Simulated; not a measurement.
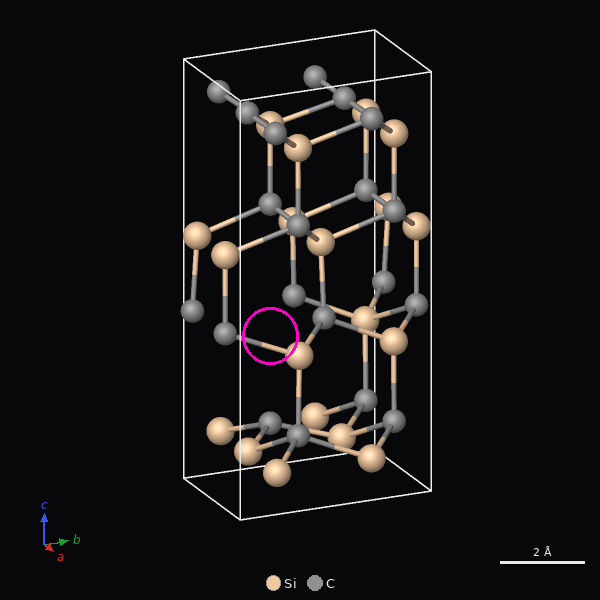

View slightly off an axis, drawn as a ball-and-stick model. Thin lines show the supercell, with boundary atoms drawn in all their periodic places. The host is SiC, in a cell of 32 sites, and the cell carries a charge of -3. A ring marks the defect's site.

### Which defect is modelled here, and what are its neighbours?

A silicon vacancy. Around the empty site lie four C at about 2.0 to 2.1 Å.

The numbers come from an electronic-structure code, DFT PBE, scalar-relativistic, plane waves, PAW, using 420 eV cutoff, Brillouin-zone sampling on a 2×2×2 mesh, Gaussian smearing of 0.01 eV, collinear spins.

### Does the defect leave unpaired spin?

Yes, 1.0 μB in the cell.

The atoms were relaxed in the host's cell with DFT PBE, scalar-relativistic, plane waves, PAW.

Run time: the PBE relaxation behind this (31 atoms in its input) took 18 s (wall time) on 4 threads of virtual AMD Turin (Zen 5), with a peak memory of 1.3 GiB. The machine was shared, and the program was a development build.
